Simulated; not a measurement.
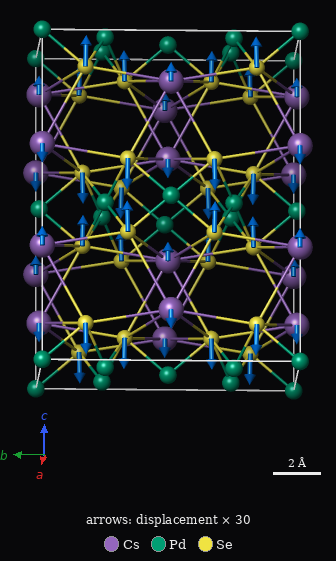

A relaxation of solid Cs$_{2}$Pd$_{3}$Se$_{4}$ (built on the database type). The starting structure is drawn; blue arrows show the displacements (the part carried along by the change of the cell is left out), magnified 30 times.

The picture is a ball-and-stick view of the conventional cell (4 times the calculation's cell), seen from a free direction. Lengths and directions refer to the drawn axes.

Case: structure listed in a database for this formula (Fmmm, No. 69).

Computed with DFT PBE, scalar-relativistic, plane waves, PAW. Settings: plane-wave cutoff 420 eV; k-point mesh 6 × 6 × 6; occupations gaussian; smearing width 0.02 eV; no spin polarisation; cell and atoms relaxed; force threshold 0.01 eV/Å; at most 80 steps.

### Atoms of which element are displaced furthest, and by how much?

Selenium: up to 0.046 Å, against 0.028 Å for caesium.

### What did the optimiser do to the structure, and how much energy did it gain?

Over 4 accepted moves (5 points after the start) the energy falls by 29.8 meV per cell of the calculation. Largest force component: 0.12 eV/Å at the start, 0.001 eV/Å at the end. Pressure: 1.10 GPa at the start and 0.00 GPa at the end. The SCF was repeated once at an unchanged geometry on a basis and grid sized afresh for the cell, which shifted the energy by 1.4 meV per cell of the calculation at most. The largest moves relative to the cell, 0.046 Å, are those of Se atoms. Largest moves by element: Se 0.046 Å, Cs 0.028 Å. Pd stays in place. Cell: a 6.564 → 6.642 Å (+1.2 %), b 11.165 → 11.269 Å (+0.9 %), c 14.557 → 14.931 Å (+2.6 %). Volume +4.8 %. Among the contacts that change: Cs–Se 3.904 → 4.055 Å, Cs–Se 3.830 → 3.878 Å, Cs–Se 3.761 → 3.800 Å, Pd–Se 2.479 → 2.491 Å. The space group stays Fmmm (No. 69).

The PBE cell relaxation behind this (9 atoms in its input) took 7.8 min (wall time) on one thread of Arm Neoverse V2, with a peak memory of 1 GiB. Launch command: `dft run input.yaml --threads 1 --pin off --max-ram 2560MiB --backend cpu --events-out ev --progress --plain --runs-dir out`. The host was shared, and the program was a development build.
